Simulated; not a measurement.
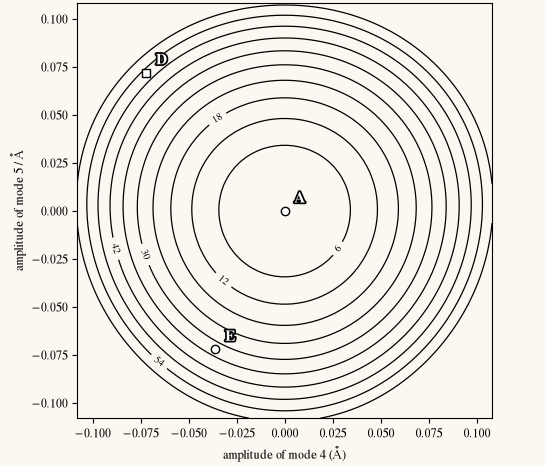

MgO (P6_3mc, No. 186; 4 atoms in the cell). The energy is mapped over two normal modes frozen in (zone-centre modes of the 4-atom cell of this scan). First axis: amplitude of mode 4 (191 cm⁻¹), largest displacement. Second axis: amplitude of mode 5 (191 cm⁻¹), largest displacement. Nothing is relaxed (the cell and all other modes fixed). The grid has 7 × 7 points; 28 points were computed and 21 follow by symmetry. Points are written as (first, second). Energies: meV per cell, counted from the lowest grid point. Computed with an electronic-structure code, DFT PBEsol, scalar-relativistic, plane waves, PAW. Settings: cutoff 520 eV, k-mesh 9×9×6 in the order of the run's cell vectors, gaussian smearing 0.05 eV, no spin polarisation.

The picture shows contour lines labelled in meV (none above 60), lettered points. Between grid points the surface is interpolated.

Q: Is E the lowest point of the computed grid?

A: No. E lies 33 meV above the lowest grid point, which is at (0.000 Å, 0.000 Å).

Q: What kind of point is each of A, D, E: minimum, saddle, maximum or slope?

A: A: minimum; D: on a slope; E: on a slope. (In these two coordinates alone; a stationary point may lie a little off the grid point.)

PAW datasets: the set soft_1.

Time and hardware: the run behind this (4 atoms in its input) took 7.7 min on one thread of Intel Xeon Platinum 8259CL (Skylake/Cascade Lake). The command was `dft run input.yaml --threads 1 --pin off --max-ram 2048MiB --backend cpu --events-out ev --progress --plain --runs-dir out`. The host was shared, and the program was a development build.
